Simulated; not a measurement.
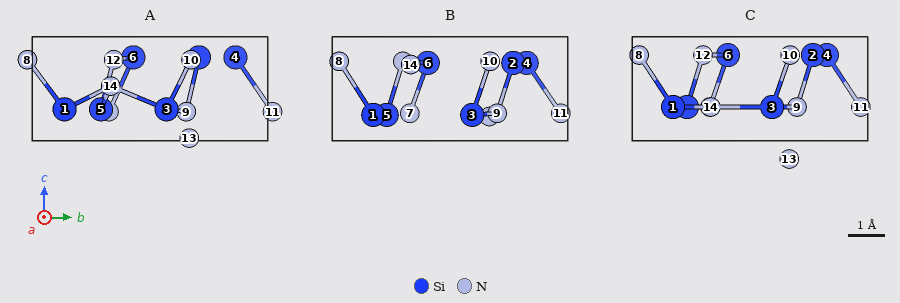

3 geometries from one relaxation of crystalline Si3N4 (set up in P6_3), in shuffled order. Style: ball-and-stick. Shown: the cell of the calculation, along the a axis.

Theory: DFT, PBE, plane-wave PAW, default files, scalar-relativistic. Settings: plane-wave cutoff 420 eV; k-point mesh 4 × 4 × 10; occupations fermi dirac; smearing width 0.01 eV; no spin polarisation; atoms relaxed in a fixed cell; force threshold 0.02 eV/Å; at most 60 steps.

Question: Put them in the order of the run, from the start to the converged end.

Answer: B, A, C. They are steps 0, 4, 10, at +713 meV per atom, +324 meV per atom relative to the last. Over 9 accepted moves (10 points after the start) the energy falls by 713 meV per atom. Largest force component: 2.2 eV/Å at the start, 0.012 eV/Å at the end. 1 step only repeated the SCF at the same geometry. The largest moves, 1.19 Å, are those of N13 and N14. N13 goes along −c. By element the largest moves are N 1.19 Å, Si 0.22 Å. The cell stays as it was. Some distances before and after: Si1–N14 2.287 → 3.378 Å, Si1–N14 (another image) 2.229 → 1.728 Å, Si1–N8 1.772 → 1.734 Å, Si1–N8 (another image) 1.699 → 1.734 Å. New near contacts form: Si1–N14 (2.23 → 1.73 Å), Si2–N13 (2.23 → 1.73 Å), Si3–N14 (2.23 → 1.73 Å), Si4–N13 (2.23 → 1.73 Å). Bond angles that change, for instance: Si4–N11–Si5 125.4° → 123.1°, Si4–N11–Si5 120.9° → 123.1°. The space group (tolerance 0.01 Å) goes from P6_3 (No. 173) to P6_3/m (No. 176). The run took 72 s on 4 threads of Arm Neoverse N1, on a shared host, peak memory 0.56 GiB.
